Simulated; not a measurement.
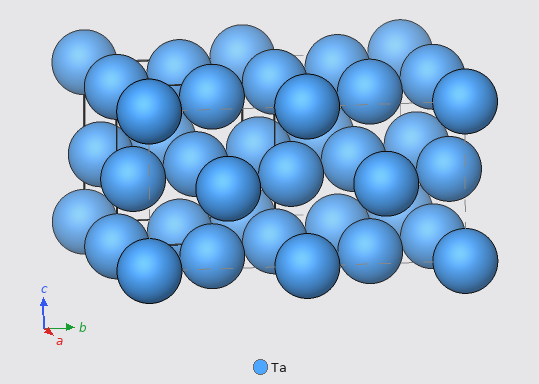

Drawn in the spheres-only manner and seen slightly off an axis. The solid frame is a single drawn cell (a repeat of the simulation cell) within a 2×2×1 block.

Ta, a = 4.21 Å, b = 4.21 Å, c = 4.21 Å, α = 90.00°, β = 90.57°, γ = 90.00°.

Method used: DFT r2SCAN, scalar-relativistic, plane waves, PAW. It ran with wavefunction cutoff 500 eV, k-points about 0.11 Å⁻¹ apart, Gaussian smearing of 0.15 eV, no spin polarisation.

Is the electronic structure metallic or gapped?

Answer. No gap: in this calculation bands cross the Fermi level.

Give the pressure and its sign.

Answer. The computed pressure is 0.0 GPa, close to zero. The stress isn't hydrostatic: its largest component is 0.8 GPa in size.

Its origin is a structure as deposited in the Crystallography Open Database. The cell was then strained or its atoms displaced on purpose. It was run through an electronic-structure code as a DFT input.

Run time: the r2SCAN single point behind this took 16 s (wall time) on one thread of AMD EPYC 9R45 (Zen 5), with a peak memory of 0.86 GiB. The host was shared, so the time is rough. The program was a development build.
